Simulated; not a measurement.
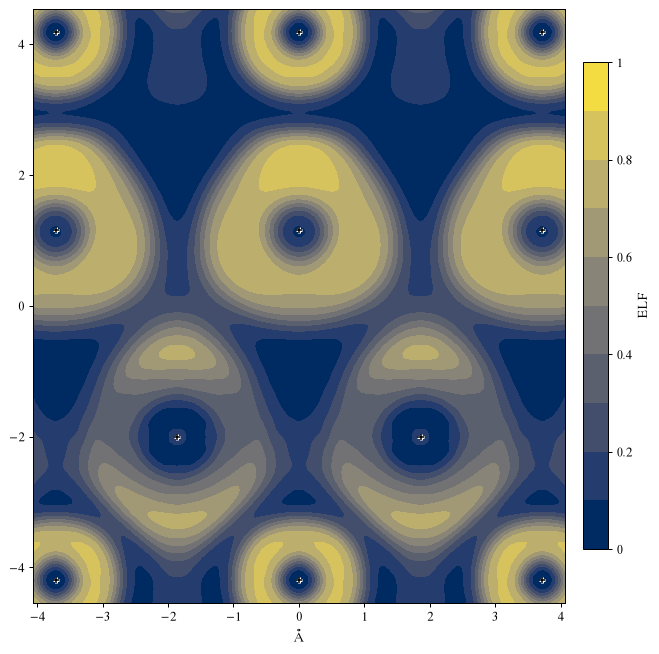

The electron localisation function on a plane through atoms (crosses mark nuclei in the plane).

Theory: DFT r2SCAN, scalar-relativistic, plane waves, PAW.

Candidates:
A. Al$_{3}$Cu$_{2}$, a = 4.09 Å, b = 4.09 Å, c = 4.99 Å, α = 90.00°, β = 90.00°, γ = 120.00°. Space group P-3m1; a cell that goes back to a database of computed crystals (as listed there, or changed since), not necessarily the ambient phase; computed without spin polarisation.
B. ZrGeSe, a = 3.72 Å, b = 3.72 Å, c = 8.37 Å, α = 90.00°, β = 90.00°, γ = 90.00°. Space group P4/nmm.

Q: Which system is this?

A: Candidate B: ZrGeSe on the (100) plane of the conventional cell, which holds Zr, Ge and Se. Zr–Ge (2.87 Å): the ELF peaks at about 0.65 in the valence shell of Ge, 1.2 Å from its nucleus, and is about 0.45 at the midpoint. Zr–Se (3.03 Å): the ELF is about 0.40 at the midpoint.

Wall-clock times: r2SCAN single point (5 atoms), 49 s on one thread of Arm Neoverse V2; r2SCAN cell relaxation (6 atoms), 11 min on one thread of Arm Neoverse N1. Each time covers all that its run computed. The hosts were shared, so the times are rough. The program was a development build.
